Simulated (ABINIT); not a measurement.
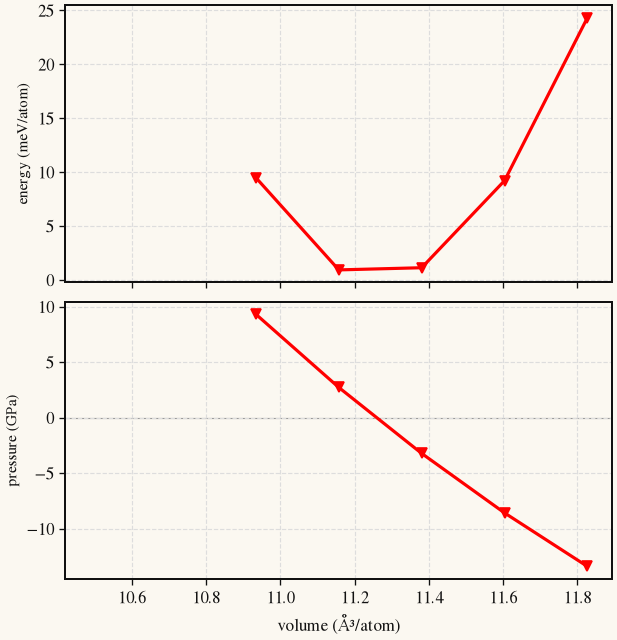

The figure shows the energy and pressure against volume for NbC, space group Fm-3m (No. 225).

Structure:
```
Nb C
1.0
     0.00000    2.23455    2.23455
     2.23455    0.00000    2.23455
     2.23455    2.23455    0.00000
Nb C
1 1
Direct
  0.00000 0.00000 0.00000
  0.50000 0.50000 0.50000
```

Computed with ABINIT 10.8.3: plane-wave DFT, no spin polarisation; energies at scaled volumes of the given cell, shape and fractions fixed, counted from the fit's minimum, third-order Birch-Murnaghan fit. Level: PBE.

- k mesh: 10×10×10
- occupations: Fermi–Dirac
- smearing width: 0.05 eV
- potentials: JTH PAW PBE v2.0
- wave cutoff: 680.3 eV
- program settings: ecut fine grid 1278.94 eV

The points at volume 10.49 Å³/atom and 10.71 Å³/atom are left out of the plot. What values does the calculation give there?

```tsv
volume (Å³/atom)	energy (meV/atom)	pressure (GPa)
10.49	56.72	24.73
10.71	27.77	16.62
```

Caveats: pressures at fixed basis lie under the slope of the energies.

Cost: the PBE equation of state behind this (2 atoms in its input) needed 1.8 min on one thread of Arm Neoverse V2. The command was `abinit run.abi > log 2>&1`. The host was shared with other jobs, which can slow a run.
